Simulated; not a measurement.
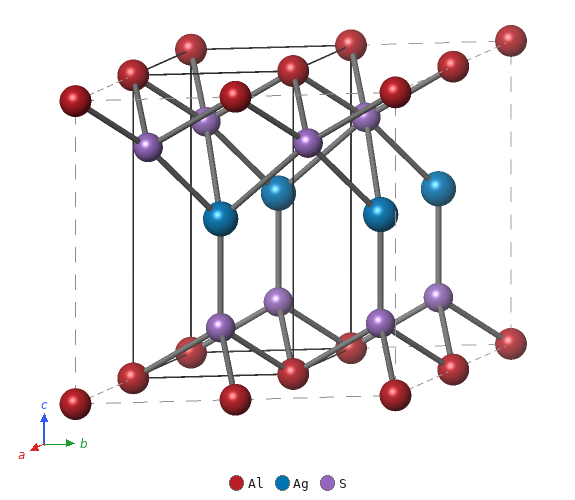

Shown here is a ball-and-stick view of the crystal, taken slightly off an axis. A block of 2×2×1 cells is shown, with one conventional unit cell in solid outline. Cell: a = 3.605 Å, b = 3.605 Å, c = 6.840 Å, α = 90.00°, β = 90.00°, γ = 120.00°.

What structure is drawn here?

The solid is AlAgS2. Space group: P3m1 (No. 156). Lattice: primitive hexagonal. The cell has 4 atoms, namely 1 Al, 1 Ag, 2 S. Al is surrounded by six S in a distorted octahedral arrangement at about 2.4 Å. The coordination shell of Ag holds four S at about 2.5 to 2.8 Å. S takes two kinds of site: 1b with three Al and one Ag (about 2.4 Å to Al, 2.5 Å to Ag); 1c with three Al and three Ag in a distorted octahedral arrangement (about 2.4 Å to Al, 2.8 Å to Ag). The bonds build a three-dimensional framework.

It goes back to a structure as deposited in the Crystallography Open Database. The cell was then strained or its atoms displaced on purpose. It went into a calculation with the program.

At this level of theory the cell isn't at rest (stretched, at -7 GPa and force components up to 1.0 eV/Å), so its distances can differ from those at equilibrium, the more so the softer the solid.

Cost: the LDA single point behind this (4 atoms in its input) took 11 s of wall time on one thread (processor not recorded). The program was a development build.
